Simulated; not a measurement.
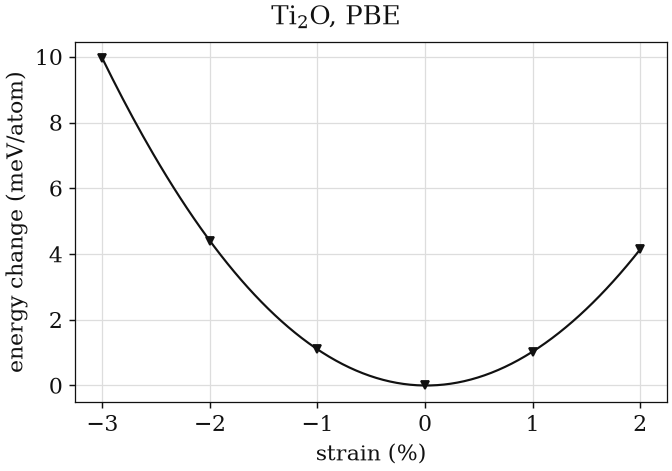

The picture above shows the energy change against strain for Ti₂O, space group P-3m1 (No. 164).

The given structure:
```
CELL_PARAMETERS angstrom
2.97900 0.00000 0.00000
-1.48950 2.57989 0.00000
0.00000 0.00000 4.80502
ATOMIC_POSITIONS crystal
Ti 0.66667 0.33333 0.26616
Ti 0.33333 0.66667 0.73384
O 0.00000 0.00000 0.00000
```

How it was computed, with an electronic-structure code: energy, stress and cell of a relaxed crystal along a series of strains, atoms and what the cell freedom names relaxed within the symmetry; stress is positive in compression; plane waves with PAW datasets, Γ-centred k mesh; energies extrapolated to zero smearing. Level: PBE, no spin polarisation.

wave cutoff 420 eV; k mesh 18×18×10; occupations Gaussian; smearing width 0.1 eV; strain kind uniaxial along c; cell freedom lengths a and b free, angles held.

From this curve and the settings, what does the calculation give for the stress zz, volume change and c/a at the same points?

The stress zz falls from 8.54 GPa at strain −3 % to −5.43 GPa at 2 %, and changes sign near 0 %. The volume change rises from −1.30 % at strain −3 % to 0.92 % at 2 %. The c/a rises from 1.5510 at strain −3 % to 1.6540 at 2 %.

```
strain (%)  stress zz (GPa)  volume change (%)     c/a
        -3             8.54              -1.30  1.5510
        -2             5.69              -0.88  1.5718
        -1             2.84              -0.46  1.5925
         0             0.02               0.00  1.6130
         1            -2.71               0.44  1.6336
         2            -5.43               0.92  1.6540
```

Keep in mind: no spin polarisation, a magnetic state may lie lower.

Wall time of the runs with 3 atoms in the input: PBE single point, 11 s; PBE cell relaxation (5 runs), 2.3 to 2.9 min each. They ran on one thread (processor not recorded). Each time covers all that its run computed. The program was a development build.
